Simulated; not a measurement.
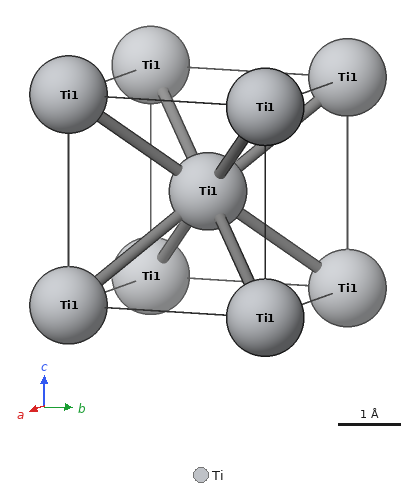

Fig. 1: The structure as given in the input (ball-and-stick view of the cell 2 times as large as that of the calculation, set on its symmetry axes, seen slightly off an axis; atoms are numbered from 1 in the order of the input). Near neighbours in the crystal (not all of them lie inside the picture): Ti has 8 Ti at 2.98 Å.

## Two runs on Ti

System: Ti (1 atom in the cell).
Method of the first run: DFT PBE, scalar-relativistic, plane waves, PAW, spin-polarised.

The structure derives from an entry of the Crystallography Open Database. Text and figures count atoms from 1; the logs count them from 0 in places.

## The input, the first run
```yaml
crystal:
  lattice:
    - [-1.7200903594, 1.7200903594, 1.7200903594]
    - [1.7200903594, -1.7200903594, 1.7200903594]
    - [1.7200903594, 1.7200903594, -1.7200903594]
  atoms:
    - { symbol: Ti, position: [0.0, 0.0, 0.0], spin: 0.4 }
basis:
  ecutwfc: 520.0
kpoints:
  mp_grid: { grid: [22, 22, 22] }
hamiltonian:
  xc: pbe
scf:
  occupations: { method: gaussian, width: 0.15 }
  lower_state_search: "off"
output:
  forces: true
  stress: true
  eigenvalues: true
  populations: true
magnetization:
  spin_polarized: true
  initial_magnetization: 0.4
  spin_locking: { lock_magnetization: hard }
```

Launched with:
```bash
dft run input.yaml --threads 1 --pin off --max-ram 2048MiB --backend cpu --events-out ev --progress --plain --runs-dir out
```

Hardware: 1 thread of AMD EPYC (Zen 4), 10 GiB of memory available, shared host.

## Output, shortened to warnings, some set-up lines, iterations and results (the first run)
```
Warning: output.stress: scf.convergence.dr2_threshold = 1e-7 eV (the SCF's general default) is looser than the 1e-10 eV advised for a printed stress (1e-10 eV for each atom of the cell: 1). What an SCF threshold leaves in a stress goes as its square root, and in the free energy as the threshold itself, and one threshold admits the most on a small cell: of the crystals measured, under no hybrid …
Basis set: ecut = 520 eV, 555 PW (Γ), exchange–correlation on 48×48×48 points (8 copies of the dense FFT grid, shifted against one another)
Symmetry: 48 space group operations
k-points: 328 of 10648
Initial density: superposition of atomic densities (chi_scale 0.1, normalization cell)
[...]
SCF iter   1: F=—  HF=-2499.605605 eV  |F-HF|=—  |Δ(HF+E_count)|=         —  Δρ=3.60e-2 (↑3.60e-2 ↓1.78e-2)  dr2=6.83e-1  dr2_m=2.09e-2  M=0.400 μB ∫|m|=0.400 μB  β_m=0.30  …
SCF iter   2: F=—  HF=-2499.425548 eV  |F-HF|=—  |Δ(HF+E_count)|=   1.80e-1  Δρ=9.46e-3 (↑9.46e-3 ↓7.08e-3)  dr2=2.27e-2  dr2_m=8.33e-3  M=0.400 μB ∫|m|=0.400 μB  β_m=0.33  …
SCF iter   3: F=—  HF=-2499.425064 eV  |F-HF|=—  |Δ(HF+E_count)|=   4.84e-4  Δρ=5.91e-3 (↑4.22e-3 ↓5.91e-3)  dr2=3.05e-3  dr2_m=3.59e-3  M=0.400 μB ∫|m|=0.400 μB  β_m=0.64  …
SCF iter   4: F=—  HF=-2499.427923 eV  |F-HF|=—  |Δ(HF+E_count)|=   2.86e-3  Δρ=6.14e-4 (↑6.14e-4 ↓4.57e-4)  dr2=7.53e-6  dr2_m=4.94e-5  M=0.400 μB ∫|m|=0.400 μB  β_m=0.82  …
SCF iter   5: F=—  HF=-2499.428000 eV  |F-HF|=—  |Δ(HF+E_count)|=   7.71e-5  Δρ=1.34e-4 (↑1.13e-4 ↓1.34e-4)  dr2=4.24e-6  dr2_m=1.93e-6  M=0.400 μB ∫|m|=0.400 μB  β_m=0.91  …
SCF iter   6: F=—  HF=-2499.428006 eV  |F-HF|=—  |Δ(HF+E_count)|=   5.41e-6  Δρ=4.21e-5 (↑2.76e-5 ↓4.21e-5)  dr2=1.83e-7  dr2_m=1.91e-7  M=0.400 μB ∫|m|=0.400 μB  β_m=0.95  …
SCF iter   7: F=-2499.428007 eV  HF=-2499.428007 eV  |F-HF|=1.12e-9  |Δ(HF+E_count)|=   6.84e-7  Δρ=1.13e-5 (↑1.13e-5 ↓5.80e-6)  dr2=1.94e-8  dr2_m=1.04e-8  M=0.400 μB …
SCF iter   8: F=-2499.428007 eV  HF=-2499.428007 eV  |F-HF|=4.18e-10  |Δ(HF+E_count)|=   2.72e-8  Δρ=1.51e-6 (↑1.51e-6 ↓1.07e-6)  dr2=6.53e-11  dr2_m=3.08e-10  M=0.400 μB …
SCF iter   9: F=-2499.428007 eV  HF=-2499.428007 eV  |F-HF|=4.55e-12  |Δ(HF+E_count)|=  7.97e-10  Δρ=1.61e-7 (↑1.01e-7 ↓1.61e-7)  dr2=1.02e-12  dr2_m=3.11e-12  M=0.400 μB …
SCF 1 converged in 9 iterations: F = -2499.428007 eV  dr2 = 1.02e-12
SCF converged after 9 iterations
Stability checked in part: among states of this total moment the steps that led to this state did not find it unstable. No probe was made; neither looks for a lower state of another moment (fixed_total_moment; see scf.lower_state_search)
Magnetization: 0.4000 μB (6.2000 up, 5.8000 down)
Absolute magnetization: 0.4000 μB (∫|ρ↑−ρ↓|, with the PAW one-centre terms)
Spin contamination: 0.0014 ħ² per cell (⟨S²⟩ above its minimum at these occupations)
Per-site moments (μB) at R_I (Å): [(0.3025177574307365, 1.228954607137212)]
Free energy (F): -2499.428007 eV
Harris-Foulkes:  -2499.428007 eV  (|F-HF|=4.55e-12)
Internal energy: -2499.394702 eV  (E = F + TS)
E sigma→0 (E₀):  -2499.411354 eV
Entropy (-TS):   -0.033305 eV (-33.305 meV/atom)
Fermi energy:    10.832031 (↑ 10.823847, ↓ 10.840214) eV
--- Per-component energies (eV) ---
  E_band       = -186.657343
  E_kinetic    = 268.885370
  E_local      = -899.462650  (includes V_loc(G=0)·N_el)
  E_nonlocal   = 8.291465
  E_hartree    = 363.059507
  E_xc         = -96.114305
  E_vxc        = -120.104592  (∫ρ·V_xc dr)
  E_paw        = -1047.290743  (= ΣΔE_a)
  E_vpaw       = -170.386056  (= ΣTr[D̂ρ^β])
  E_aug_tail   = 0.000067  (compensation charges beyond the density's cutoff)
  E_ewald      = -1096.763413
  E_smearing   = -0.033305  (= −TS)
  E_closure    = -0.000000  (closes the sum)
  Σ components = -2499.428007   (vs F -2499.428007, Δ=0.00e0)
--- Forces (eV/Å), atoms counted from 1 ---
  atom   1  Ti    -0.00000000     0.00000000     0.00000000
  max |Σ_I F_I| component: 4.42e-32 eV/Å
--- Stress (GPa, compression-positive) ---
      -12.805540      -0.000000       0.000000
        0.000000     -12.805540       0.000000
       -0.000000       0.000000     -12.805540
  P = ⅓ Tr σ = -12.8055 GPa (-128.055 kbar)
--- Löwdin populations: 1 site ---
  site symbol       q [e]    m [muB]
     0     Ti     11.8372     0.3732
  spilling = 0.013569 (of n_electrons = 12.000000)
```

The input of the second run differs as follows (lines with − go, lines with + come):
```diff
-    - [-1.7200903594, 1.7200903594, 1.7200903594]
-    - [1.7200903594, -1.7200903594, 1.7200903594]
-    - [1.7200903594, 1.7200903594, -1.7200903594]
+    - [-1.5509532811, 1.5509532811, 1.5509532811]
+    - [1.5509532811, -1.5509532811, 1.5509532811]
+    - [1.5509532811, 1.5509532811, -1.5509532811]
-    - { symbol: Ti, position: [0.0, 0.0, 0.0], spin: 0.4 }
+    - { symbol: Ti, position: [0.0, 0.0, 0.0], spin: 0.7 }
-  initial_magnetization: 0.4
+  initial_magnetization: 0.7
```

Predict how the results change.

The total moment is fixed by the input in the first run and the second run, so the state need not be the lowest. With the same functional and potentials, the second run lies 22.5 meV per atom higher. The net moment of the cell goes from 0.40 to 0.70 μB. The pressure goes from −12.81 to 21.49 GPa. The volume per atom goes from 20.36 to 14.92 Å³. The SCF takes 8 iterations against 9. The plane waves at Γ go from 555 to 381.

## Output, shortened to warnings, some set-up lines, iterations and results (the second run)
```
Warning: output.stress: scf.convergence.dr2_threshold = 1e-7 eV (the SCF's general default) is looser than the 1e-10 eV advised for a printed stress (1e-10 eV for each atom of the cell: 1). What an SCF threshold leaves in a stress goes as its square root, and in the free energy as the threshold itself, and one threshold admits the most on a small cell: of the crystals measured, under no hybrid …
Basis set: ecut = 520 eV, 381 PW (Γ), exchange–correlation on 40×40×40 points (8 copies of the dense FFT grid, shifted against one another)
Symmetry: 48 space group operations
k-points: 328 of 10648
Initial density: superposition of atomic densities (chi_scale 0.1, normalization cell)
[...]
SCF iter   1: F=—  HF=-2499.491569 eV  |F-HF|=—  |Δ(HF+E_count)|=         —  Δρ=4.45e-2 (↑4.45e-2 ↓1.09e-2)  dr2=3.66e-1  dr2_m=6.35e-2  M=0.700 μB ∫|m|=0.700 μB  β_m=0.30  …
SCF iter   2: F=—  HF=-2499.393557 eV  |F-HF|=—  |Δ(HF+E_count)|=   9.80e-2  Δρ=2.08e-2 (↑2.08e-2 ↓1.13e-2)  dr2=3.88e-2  dr2_m=2.97e-2  M=0.700 μB ∫|m|=0.700 μB  β_m=0.39  …
SCF iter   3: F=—  HF=-2499.398634 eV  |F-HF|=—  |Δ(HF+E_count)|=   5.08e-3  Δρ=8.79e-3 (↑7.01e-3 ↓8.79e-3)  dr2=1.46e-3  dr2_m=7.78e-3  M=0.700 μB ∫|m|=0.700 μB  β_m=0.66  …
SCF iter   4: F=—  HF=-2499.405493 eV  |F-HF|=—  |Δ(HF+E_count)|=   6.86e-3  Δρ=7.63e-4 (↑7.63e-4 ↓4.45e-4)  dr2=2.53e-5  dr2_m=3.93e-5  M=0.700 μB ∫|m|=0.700 μB  β_m=0.80  …
SCF iter   5: F=—  HF=-2499.405533 eV  |F-HF|=—  |Δ(HF+E_count)|=   3.98e-5  Δρ=1.37e-4 (↑1.02e-4 ↓1.37e-4)  dr2=3.00e-6  dr2_m=1.29e-6  M=0.700 μB ∫|m|=0.700 μB  β_m=0.90  …
SCF iter   6: F=-2499.405536 eV  HF=-2499.405536 eV  |F-HF|=1.45e-7  |Δ(HF+E_count)|=   2.99e-6  Δρ=3.09e-5 (↑2.43e-5 ↓3.09e-5)  dr2=6.86e-8  dr2_m=8.52e-8  M=0.700 μB …
SCF iter   7: F=-2499.405536 eV  HF=-2499.405536 eV  |F-HF|=5.59e-9  |Δ(HF+E_count)|=   2.66e-7  Δρ=6.71e-6 (↑6.71e-6 ↓5.18e-6)  dr2=3.31e-9  dr2_m=4.05e-9  M=0.700 μB …
SCF iter   8: F=-2499.405536 eV  HF=-2499.405536 eV  |F-HF|=1.35e-10  |Δ(HF+E_count)|=   1.19e-8  Δρ=8.49e-7 (↑8.49e-7 ↓6.70e-7)  dr2=1.28e-11  dr2_m=7.70e-11  M=0.700 μB …
SCF 1 converged in 8 iterations: F = -2499.405536 eV  dr2 = 1.28e-11
SCF converged after 8 iterations
Stability checked in part: among states of this total moment the steps that led to this state did not find it unstable. No probe was made; neither looks for a lower state of another moment (fixed_total_moment; see scf.lower_state_search)
Magnetization: 0.7000 μB (6.3500 up, 5.6500 down)
Absolute magnetization: 0.7000 μB (∫|ρ↑−ρ↓|, with the PAW one-centre terms)
Spin contamination: 0.0006 ħ² per cell (⟨S²⟩ above its minimum at these occupations)
Per-site moments (μB) at R_I (Å): [(0.4964981359756325, 1.1081110767502276)]
Free energy (F): -2499.405536 eV
Harris-Foulkes:  -2499.405536 eV  (|F-HF|=1.35e-10)
Internal energy: -2499.383086 eV  (E = F + TS)
E sigma→0 (E₀):  -2499.394311 eV
Entropy (-TS):   -0.022450 eV (-22.450 meV/atom)
Fermi energy:    15.649493 (↑ 15.742059, ↓ 15.556926) eV
--- Per-component energies (eV) ---
  E_band       = -124.157298
  E_kinetic    = 277.248604
  E_local      = -729.588978  (includes V_loc(G=0)·N_el)
  E_nonlocal   = 9.013693
  E_hartree    = 307.785111
  E_xc         = -98.838072
  E_vxc        = -123.808188  (∫ρ·V_xc dr)
  E_paw        = -1048.634075  (= ΣΔE_a)
  E_vpaw       = -172.592598  (= ΣTr[D̂ρ^β])
  E_aug_tail   = 0.000070  (compensation charges beyond the density's cutoff)
  E_ewald      = -1216.369440
  E_smearing   = -0.022450  (= −TS)
  E_closure    = 0.000000  (closes the sum)
  Σ components = -2499.405536   (vs F -2499.405536, Δ=0.00e0)
--- Forces (eV/Å), atoms counted from 1 ---
  atom   1  Ti    -0.00000000    -0.00000000     0.00000000
  max |Σ_I F_I| component: 6.37e-32 eV/Å
--- Stress (GPa, compression-positive) ---
       21.493323       0.000000      -0.000000
        0.000000      21.493323      -0.000000
        0.000000       0.000000      21.493323
  P = ⅓ Tr σ = 21.4933 GPa (214.933 kbar)
--- Löwdin populations: 1 site ---
  site symbol       q [e]    m [muB]
     0     Ti     11.8979     0.6614
  spilling = 0.008507 (of n_electrons = 12.000000)
```

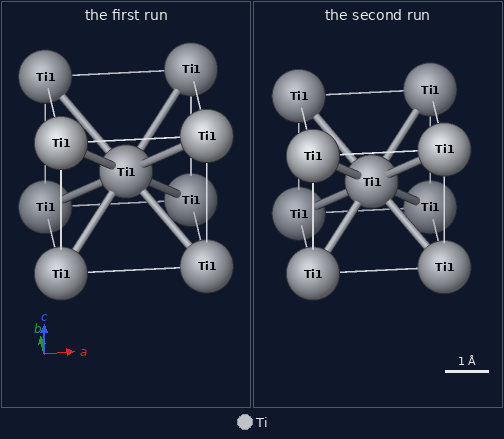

Fig. 2: The two input geometries at one scale (ball-and-stick view of the cell 2 times as large as that of the calculation, set on its symmetry axes, seen at an oblique angle). The atoms keep their places relative to the cell (all moves are under 0.005 Å). Cell: a = b = c 3.440 → 3.102 Å (−9.8 %). Volume −26.7 %. Among the contacts that change: Ti1–Ti1 2.979 → 2.686 Å.

## The two runs side by side

```csv
quantity,the first run,the second run
outcome,converged,converged
free energy per atom (eV),−2499.4280,−2499.4055
"energy per atom, smearing taken to zero (eV)",−2499.4114,−2499.3943
gap on the mesh (eV),0.00,0.00
net moment of the cell (μB),0.40,0.70
absolute moment of the cell (μB),0.40,0.70
pressure (GPa),−12.81,21.49
volume per atom (Å³),20.36,14.92
largest force (eV/Å),0.000,0.000
SCF iterations,9,8
irreducible k-points,328,328
plane waves at Γ,555,381
wall time (shared host),8.1 s,6.8 s
```

For both runs: Warnings: the SCF threshold is looser than advised for the printed stress. For the first run: The cell is under a tension of 12.8 GPa at this level, so it is not at its volume of zero pressure. For the second run: The cell is under a pressure of 21 GPa at this level, so it is not at its volume of zero pressure.
